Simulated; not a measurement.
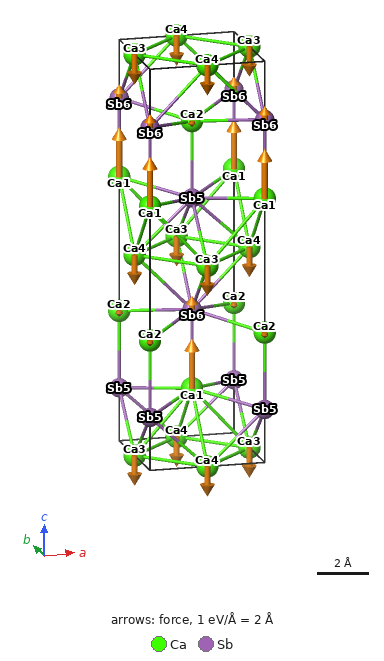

Starting geometry of a crystal of Ca$_{2}$Sb (set up in I4mm) (coarse preliminary run) with the computed forces as orange arrows. Style: ball-and-stick. Shown: the conventional cell (2 times the calculation's cell), slightly off an axis. Lengths and directions refer to the drawn axes.

Level of theory: DFT PBE, scalar-relativistic, plane waves, PAW.

Input file:
```yaml
crystal:
  lattice:
    - [-2.345, 2.345, 8.195]
    - [2.345, -2.345, 8.195]
    - [2.345, 2.345, -8.195]
  atoms:
    - { symbol: Ca, position: [0.658, 0.658, 0.0] }
    - { symbol: Ca, position: [0.3238, 0.3238, 0.0] }
    - { symbol: Ca, position: [0.5, 0.0, 0.5] }
    - { symbol: Ca, position: [0.0, 0.5, 0.5] }
    - { symbol: Sb, position: [0.1322, 0.1322, 0.0] }
    - { symbol: Sb, position: [0.8549, 0.8549, 0.0] }
basis:
  ecutwfc: 420
kpoints:
  mp_grid: { grid: [6, 6, 6] }
hamiltonian:
  xc: pbe
scf:
  occupations: { method: gaussian, width: 0.1 }
output:
  forces: true
  stress: true
  eigenvalues: true
relax:
  adjacent_minimum: "off"
  f_tol: 0.05
  max_steps: 80
  cell: { stress_tol: 0.5 }
```

Command:
```bash
dft run input.yaml --threads 1 --pin off --max-ram 2560MiB --backend cpu --events-out ev --progress --plain --runs-dir out
```

**Is this structure relaxed? If not, where do the atoms go?**

It isn't relaxed: the largest force vector, on Ca1, is 1.02 eV/Å. The atoms end up moving mostly along the starting forces (cosine between the two patterns 0.96). Over 2 accepted moves (3 points after the start) the energy falls by 39.2 meV per atom. Largest force component: 1 eV/Å at the start, 0.029 eV/Å at the end. The pressure goes from 2.47 to 0.06 GPa. The SCF was repeated once at an unchanged geometry on a basis and grid sized afresh for the cell, which shifted the energy by 0.1 meV per atom at most. Ca1 moves most relative to the cell: 0.20 Å along +c. Largest moves by element: Ca 0.20 Å, Sb 0.07 Å. The volume changes by +5.8 %, with a = b 4.690 → 4.773 Å (+1.8 %), c 16.390 → 16.746 Å (+2.2 %). Among the contacts that change: Ca1–Ca3 3.494 → 3.783 Å, Ca3–Sb5 3.193 → 3.297 Å, Ca1–Sb5 3.343 → 3.439 Å, Ca2–Sb6 3.355 → 3.438 Å. Among the angles between lasting bonds that change: Sb6–Ca2–Sb6 162.5° → 158.0°, Sb5–Ca2–Sb6 98.7° → 101.0°. The space group (tolerance 0.01 Å) goes from I4mm (No. 107) to I4/mmm (No. 139).

Timing: a run of the PBE cell relaxation behind this (6 atoms in its input) needed 50 s (wall time) on one thread of Intel Xeon 6975P-C (Granite Rapids). The host was shared with other jobs. The program was a development build.
